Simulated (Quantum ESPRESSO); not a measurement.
# Run report: Zn, geometry relaxation

Zn (2 atoms in the cell), computed with Kohn-Sham DFT of a periodic cell, PBEsol, GBRV 1.5 PBEsol, no spin polarisation (Quantum ESPRESSO 7.5).

The structure derives from an entry of the Crystallography Open Database.

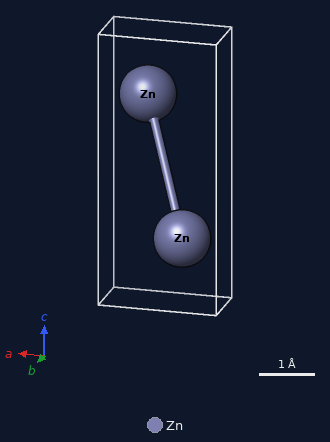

**Figure 1.** The structure as given in the input (ball-and-stick view of the cell of the calculation, seen at an oblique angle). An atom can appear more than once, as a periodic image. Near neighbours in the periodic cell (some may lie outside the picture): Zn has 12 Zn at 2.66 to 2.93 Å.

### Input
```
&CONTROL
  calculation = 'relax'
  prefix = 'pwscf'
  outdir = './tmp'
  pseudo_dir = './pseudo'
  tprnfor = .true.
  tstress = .true.
  disk_io = 'low'
  nstep = 40
  forc_conv_thr = 0.0004
  etot_conv_thr = 1d-05
/
&SYSTEM
  ibrav = 0
  nat = 2
  ntyp = 1
  ecutwfc = 56
  ecutrho = 448
  nbnd = 28
  occupations = 'smearing'
  smearing = 'fd'
  degauss = 0.00367493
/
&ELECTRONS
  conv_thr = 4d-10
  electron_maxstep = 120
  mixing_beta = 0.5
/
&IONS
  ion_dynamics = 'bfgs'
/
ATOMIC_SPECIES
Zn    65.3800 zn_pbesol_v1.uspp.F.UPF
CELL_PARAMETERS angstrom
   2.6700000000   -0.0133500000    0.0000000000
  -1.3465614391    2.3189628281    0.0000000000
   0.0000000000    0.0000000000    4.9660000000
ATOMIC_POSITIONS crystal
Zn     0.6666666667    0.3333333333    0.7500000000
Zn     0.3333333333    0.6666666667    0.2500000000
K_POINTS automatic
9 9 5 0 0 0
```

Run on 2 threads of Arm Neoverse V2, 24 GiB of memory available, shared host.

Command:
```bash
OMP_NUM_THREADS=1 mpirun -n 2 pw.x -nk 2 -in pw.in > pw.out
```

### The program's output
```
This program is part of the open-source Quantum ESPRESSO suite
     for quantum simulation of materials; please cite
         "P. Giannozzi et al., J. Phys.:Condens. Matter 21 395502 (2009);
         "P. Giannozzi et al., J. Phys.:Condens. Matter 29 465901 (2017);
         "P. Giannozzi et al., J. Chem. Phys. 152 154105 (2020);
          URL
     in publications or presentations arising from this work. More details at

     Message from routine setup:
     using ibrav=0 with symmetry is DISCOURAGED, use correct ibrav instead

     K-points division:     npool     =       2
     Subspace diagonalization in iterative solution of the eigenvalue problem:
     a serial algorithm will be used

     G-vector sticks info
     --------------------
     sticks:   dense  smooth     PW     G-vecs:    dense   smooth      PW
     Sum         779     387    123                33057    11675    2223

     Using Slab Decomposition

     bravais-lattice index     =            0
     lattice parameter (alat)  =       5.0456  a.u.
     unit-cell volume          =     206.8929 (a.u.)^3
     number of atoms/cell      =            2
     number of atomic types    =            1
     number of electrons       =        40.00
     number of Kohn-Sham states=           28
     kinetic-energy cutoff     =      56.0000  Ry
     charge density cutoff     =     448.0000  Ry
     scf convergence threshold =      4.0E-10
     mixing beta               =       0.5000
     number of iterations used =            8  plain     mixing
     energy convergence thresh.=      1.0E-05
     force convergence thresh. =      4.0E-04
     Exchange-correlation= SLA  PW   PSX  PSC
                           (   1   4  10   8   0   0   0)
     nstep                     =           40

     celldm(1)=   5.045632  celldm(2)=   0.000000  celldm(3)=   0.000000
     celldm(4)=   0.000000  celldm(5)=   0.000000  celldm(6)=   0.000000

     crystal axes: (cart. coord. in units of alat)
               a(1) = (   0.999988  -0.005000   0.000000 )
               a(2) = (  -0.504324   0.868515   0.000000 )
               a(3) = (   0.000000   0.000000   1.859902 )

     reciprocal axes: (cart. coord. in units 2 pi/alat)
               b(1) = (  1.002924  0.582372 -0.000000 )
               b(2) = (  0.005774  1.154744 -0.000000 )
               b(3) = ( -0.000000 -0.000000  0.537663 )

     PseudoPot. # 1 for Zn read from file:
     zn_pbesol_v1.uspp.F.UPF
     Pseudo is Ultrasoft, Zval = 20.0
     Generated by new atomic code, or converted to UPF format
     Using radial grid of  943 points,  6 beta functions with:
                l(1) =   0
                l(2) =   0
                l(3) =   1
                l(4) =   1
                l(5) =   2
                l(6) =   2
     Q(r) pseudized with  8 coefficients,  rinner =    1.100   1.100   1.100
                                                       1.100   1.100

     atomic species   valence    mass     pseudopotential
     Zn               20.00    65.38000     Zn( 1.00)

      4 Sym. Ops., with inversion, found ( 2 have fractional translation)

   Cartesian axes

     site n.     atom                  positions (alat units)
         1        Zn     tau(   1) = (   0.4985504   0.2861716   1.3949264  )
         2        Zn     tau(   2) = (  -0.0028867   0.5773431   0.4649755  )

     number of k points=   123  Fermi-Dirac smearing, width (Ry)=  0.0037

     Number of k-points >= 100: set verbosity='high' to print them.

     Dense  grid:    33057 G-vectors     FFT dimensions: (  36,  36,  64)

     Smooth grid:    11675 G-vectors     FFT dimensions: (  25,  25,  48)

     Initial potential from superposition of free atoms

     starting charge      39.9997, renormalised to      40.0000
     Starting wfcs are   26 randomized atomic wfcs +    2 random wfcs

     Self-consistent Calculation

     iteration #  1     ecut=    56.00 Ry     beta= 0.50
     Davidson diagonalization with overlap
     ethr =  1.00E-02,  avg # of iterations =  3.4

     Threshold (ethr) on eigenvalues was too large:
     Diagonalizing with lowered threshold

     Davidson diagonalization with overlap
     ethr =  1.82E-04,  avg # of iterations =  2.1

     total energy              =    -922.45426344 Ry
     estimated scf accuracy    <       0.07213049 Ry

     iteration #  2     ecut=    56.00 Ry     beta= 0.50
     Davidson diagonalization with overlap
     ethr =  1.80E-04,  avg # of iterations =  2.1

     total energy              =    -922.47406104 Ry
     estimated scf accuracy    <       0.03730332 Ry

     iteration #  3     ecut=    56.00 Ry     beta= 0.50
     Davidson diagonalization with overlap
     ethr =  9.33E-05,  avg # of iterations =  2.0

     total energy              =    -922.48012644 Ry
     estimated scf accuracy    <       0.00118037 Ry

     iteration #  4     ecut=    56.00 Ry     beta= 0.50
     Davidson diagonalization with overlap
     ethr =  2.95E-06,  avg # of iterations =  3.4

     total energy              =    -922.48015400 Ry
     estimated scf accuracy    <       0.00006309 Ry

     iteration #  5     ecut=    56.00 Ry     beta= 0.50
     Davidson diagonalization with overlap
     ethr =  1.58E-07,  avg # of iterations =  2.0

     total energy              =    -922.48017494 Ry
     estimated scf accuracy    <       0.00002499 Ry

     iteration #  6     ecut=    56.00 Ry     beta= 0.50
     Davidson diagonalization with overlap
     ethr =  6.25E-08,  avg # of iterations =  2.0

     total energy              =    -922.48018025 Ry
     estimated scf accuracy    <       0.00000015 Ry

     iteration #  7     ecut=    56.00 Ry     beta= 0.50
     Davidson diagonalization with overlap
     ethr =  3.73E-10,  avg # of iterations =  2.0

     total energy              =    -922.48018030 Ry
     estimated scf accuracy    <       0.00000005 Ry

     iteration #  8     ecut=    56.00 Ry     beta= 0.50
     Davidson diagonalization with overlap
     ethr =  1.26E-10,  avg # of iterations =  2.0

     total energy              =    -922.48018031 Ry
     estimated scf accuracy    <          1.4E-09 Ry

     iteration #  9     ecut=    56.00 Ry     beta= 0.50
     Davidson diagonalization with overlap
     ethr =  3.60E-12,  avg # of iterations =  2.0

     End of self-consistent calculation

     Number of k-points >= 100: set verbosity='high' to print the bands.

     the Fermi energy is    13.4803 ev

!    total energy              =    -922.48018031 Ry
     estimated scf accuracy    <          2.2E-11 Ry
     smearing contrib. (-TS)   =      -0.00067216 Ry
     internal energy E=F+TS    =    -922.47950815 Ry

     The total energy is F=E-TS. E is the sum of the following terms:
     one-electron contribution =    -724.42854163 Ry
     hartree contribution      =     376.23751654 Ry
     xc contribution           =     -83.42021204 Ry
     ewald contribution        =    -490.86827101 Ry

     convergence has been achieved in   9 iterations

     Forces acting on atoms (cartesian axes, Ry/au):

     atom    1 type  1   force =     0.00005329   -0.00001793    0.00000000
     atom    2 type  1   force =    -0.00005329    0.00001793    0.00000000

     Total force =     0.000080     Total SCF correction =     0.000001

     Computing stress (Cartesian axis) and pressure

          total   stress  (Ry/bohr**3)                   (kbar)     P=      -55.17
  -0.00048277  -0.00003308   0.00000000          -71.02       -4.87        0.00
  -0.00003308  -0.00047002   0.00000000           -4.87      -69.14        0.00
   0.00000000   0.00000000  -0.00017225            0.00        0.00      -25.34

     BFGS Geometry Optimization
     Energy error            =      6.3E-09 Ry
     Gradient error          =      5.3E-05 Ry/Bohr

     bfgs converged in   1 scf cycles and   0 bfgs steps
     (criteria: energy <  1.0E-05 Ry, force <  4.0E-04 Ry/Bohr)

     End of BFGS Geometry Optimization

     Final energy             =    -922.4801803111 Ry
Begin final coordinates

ATOMIC_POSITIONS (crystal)
Zn               0.6666666667        0.3333333333        0.7500000000
Zn               0.3333333333        0.6666666667        0.2500000000
End final coordinates

=------------------------------------------------------------------------------=
   JOB DONE.
=------------------------------------------------------------------------------=
```

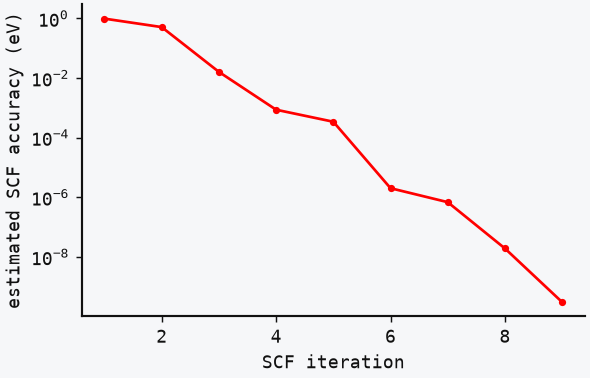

**Figure 2.** Convergence of the self-consistent field: estimated SCF accuracy against the iteration. The field takes 9 iterations in all.

### Results in brief

```csv
quantity,value
outcome,converged
space group (tolerance 0.01 Å),P2₁/m (11)
electrons treated,40
free energy,−12550.9822 eV
Fermi energy,13.480 eV
gap on the k-point mesh,none (metallic)
pressure,−5.52 GPa
final volume,30.66 Å³
largest force (length of the vector),0.001 eV/Å
wall time,31 s (CPU time 63 s)
peak memory,0.28 GiB
```
